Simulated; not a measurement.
System: In₃Ru.

```
In Ru
1.0
     7.02186    0.00000    0.00000
     0.00000    7.02186    0.00000
     0.00000    0.00000    7.29889
In Ru
12 4
Direct
  0.15521 0.15521 0.26359
  0.65521 0.34479 0.76359
  0.15521 0.15521 0.73641
  0.84479 0.84479 0.73641
  0.65521 0.34479 0.23641
  0.50000 0.00000 0.00000
  0.00000 0.50000 0.00000
  0.34479 0.65521 0.76359
  0.34479 0.65521 0.23641
  0.84479 0.84479 0.26359
  0.50000 0.00000 0.50000
  0.00000 0.50000 0.50000
  0.65598 0.65598 0.00000
  0.15598 0.84402 0.50000
  0.84402 0.15598 0.50000
  0.34402 0.34402 0.00000
```

Space group P4₂/mnm; a structure from a database of computed crystals, not necessarily the ambient phase; started from the database structure prototype, which need not be the ambient phase; computed without spin polarisation.

The calculation used DFT, r2SCAN, plane waves, PAW.

What will maps of the valence pseudo-density and electron localisation function show?

In–Ru (2.78 Å): the density is about 0.32 e/Å³ at the midpoint; the ELF is about 0.30 at the midpoint.

Does the calculation give a band gap?

It is gapped, with a Kohn–Sham gap of 0.54 eV on the k-point mesh, an upper bound to the gap of this method.

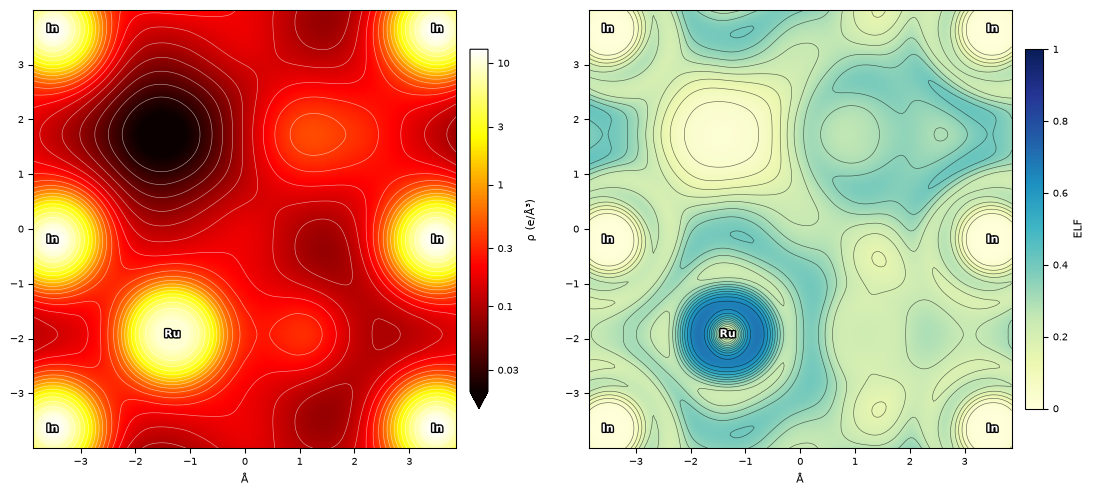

Computed valence pseudo-density and electron localisation function on the (100) plane of the conventional cell, in this order. 

Core electrons are frozen (PAW), and the valence fields are smoothed inside the atomic spheres.

Cost: the r2SCAN relaxation behind this (16 atoms in its input) took 17 s of wall time on one NVIDIA H100 GPU, with 2 threads of AMD EPYC 7R13 (Zen 3). The host was shared, and the program was a development build.
